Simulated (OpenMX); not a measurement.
# Energy of TiPt along an even scaling of the cell

System: TiPt (Pm-3m, 2 atoms in the cell).
Method: Kohn-Sham DFT of a periodic cell, PBE, OpenMX 2013 PBE set, no spin polarisation (OpenMX 3.8.5).

The 7 runs differ only in the geometry, by an even scaling of the cell at fixed fractional positions. The structure derives from an entry of the Crystallography Open Database.

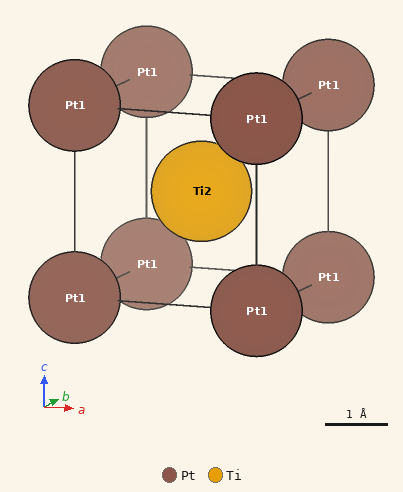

Figure 1. The structure of run 4 (spheres-only view of the cell of the calculation, seen slightly off an axis; atoms are numbered from 1 in the order of the input). An atom can appear more than once, as a periodic image.

**Input of run 4**
```
System.CurrrentDirectory             ./
System.Name                          TiPt
DATA.PATH                            ./DFT_DATA13
level.of.stdout                      1
level.of.fileout                     1
Species.Number                       2
<Definition.of.Atomic.Species
  Pt  Pt7.0-s3p2d2f1         Pt_PBE13
  Ti  Ti7.0-s3p2d2           Ti_PBE13
Definition.of.Atomic.Species>

Atoms.Number                         2
Atoms.SpeciesAndCoordinates.Unit     FRAC
<Atoms.SpeciesAndCoordinates
    1  Pt    0.0000000000    0.0000000000    0.0000000000   8.000  8.000
    2  Ti    0.5000000000    0.5000000000    0.5000000000   6.000  6.000
Atoms.SpeciesAndCoordinates>

Atoms.UnitVectors.Unit               Ang
<Atoms.UnitVectors
     3.1920000000    0.0000000000    0.0000000000
     0.0000000000    3.1920000000    0.0000000000
     0.0000000000    0.0000000000    3.1920000000
Atoms.UnitVectors>

scf.XcType                           GGA-PBE
scf.SpinPolarization                 off
scf.ElectronicTemperature            580.226
scf.energycutoff                     400.0
scf.maxIter                          100
scf.EigenvalueSolver                 band
scf.Kgrid                            9 9 9
scf.Mixing.Type                      rmm-diisk
scf.Init.Mixing.Weight               0.05
scf.Min.Mixing.Weight                0.001
scf.Max.Mixing.Weight                0.3
scf.Mixing.History                   25
scf.Mixing.StartPulay                8
scf.criterion                        1.0e-8
scf.stress.tensor                    on
MD.Type                              nomd
```

Command:
```bash
openmx TiPt.dat -nt 1 > TiPt.std
```

Run 5 has the same physical settings and fractional positions; its lattice vectors (Å) are:
```
   3.213140    0.000000    0.000000
   0.000000    3.213140    0.000000
   0.000000    0.000000    3.213140
```

**Results, with one run withheld**

```csv
run,volume per atom (Å³),"free energy per atom, from the lowest run given (meV)"
1,15.286,27.26
2,15.611,8.99
3,15.936,0.15
4,16.261,0.00
5,16.587,?
6,16.912,20.94
7,17.237,40.87
```

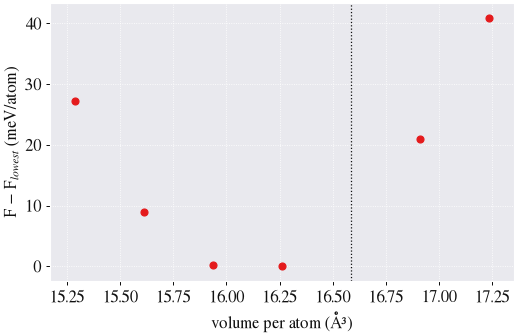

Figure 2. Free energy per atom of the runs given; the dotted line marks run 5.

Fit the runs given and predict run 5.

A cubic polynomial in V^(−2/3) (the Birch–Murnaghan form), fitted to the 6 runs given, misses them by at most 0.10 meV per atom. With x = V^(−2/3) − 0.15630 Å⁻², it reads F = −0.74182 − 837.99 x + 8.877e+05 x² + 2.2605e+06 x³ (meV per atom). At run 5 it gives 7.12 meV per atom, and the run itself gives 7.09. The fit has its minimum at 16.110 Å³ per atom, where V d²F/dV² gives 194 GPa: the bulk modulus at this level, since symmetry fixes the shape and the positions.

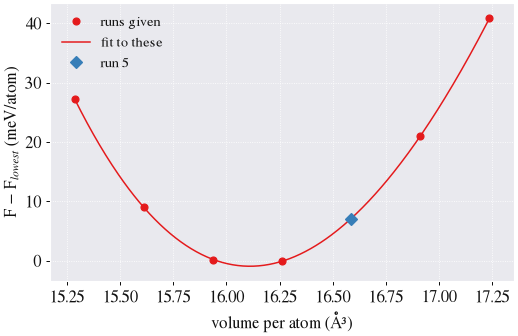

Figure 3. The fit and the withheld run.

**Some lines of the output (run 5)**
```
[...]
  Cell_Volume =    223.864550337048 (Bohr^3)
        Total energy (Hartree) at MD = 1
   kloop=0
   kloop=1
   kloop=364
```

Notes: Spin–orbit coupling is left out, which matters for Pt. With a small basis of atomic orbitals these values can differ much from converged plane-wave results.

Timing: 7 timed runs behind this (PBE single point; inputs of 2 atoms) needed 3.6 to 4.6 min of wall time each (median 3.8 min), on one thread of Intel Xeon 6975P-C (Granite Rapids). The hosts were shared, so the times are rough.
